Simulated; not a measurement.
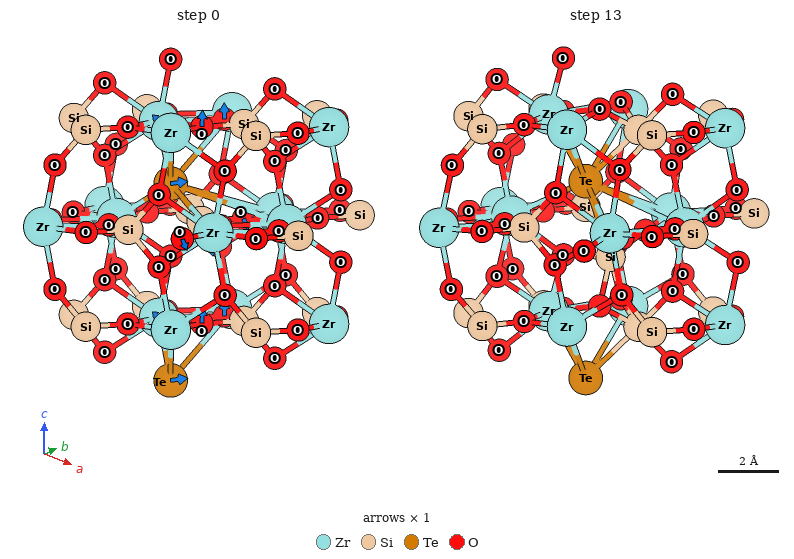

The structure of a defect cell of composition Zr6Si6TeO23 before (left) and after (right) a relaxation, at one scale. The blue arrows give the displacements, at their true length.

Style: ball-and-stick. Shown: the atoms within 5.8 Å of the atom that moves most (axes of the conventional cell (2 times the calculation's cell) (origin shifted)), slightly off an axis. Lengths and directions refer to the drawn axes.

Theory: DFT PBEsol, scalar-relativistic, plane waves, PAW. (plane-wave cutoff 420 eV; k-point mesh 2 × 2 × 2; occupations gaussian; smearing width 0.02 eV; no spin polarisation; atoms relaxed in a fixed cell; force threshold 0.03 eV/Å; at most 40 steps)

> Describe what moved and what it gained.

A Si atom moves most: 1.27 Å roughly along [1 0 −3]. Largest moves by element: Si 1.27 Å, Te 0.64 Å, O 0.59 Å, Zr 0.33 Å. The cell stays as it was. Among the contacts that change: O–Si 3.550 → 1.916 Å, Si–Si 3.630 → 2.509 Å, Si–Te 1.631 → 2.665 Å, O–Si 3.316 → 2.429 Å. New near contacts form, among them: O–Si (3.55 → 1.92 Å), Si–Si (3.63 → 2.51 Å), Si–Te (3.32 → 2.57 Å). Bond angles that change, for instance: Zr–O–Si 99.0° → 146.0°, Zr–O–Si 149.6° → 104.6°, Te–Si–O 116.1° → 73.4°. After 13 geometry steps the energy has fallen by 16.121 eV per cell of the calculation. Largest force component: 37 eV/Å at the start, 0.014 eV/Å at the end.

Limits of the set-up: the periodic images lie only 6.6 Å apart, so the values are limited by the cell's size.

Cost: the PBEsol relaxation behind this (36 atoms in its input) took 64 s (wall time) on 8 threads of Arm Neoverse V1, with a peak memory of 2 GiB. Command: `dft run input.yaml --threads 8 --pin off --max-ram 16384MiB --backend cpu --events-out ev --progress --plain --runs-dir out`. The host was shared, and the program was a development build.
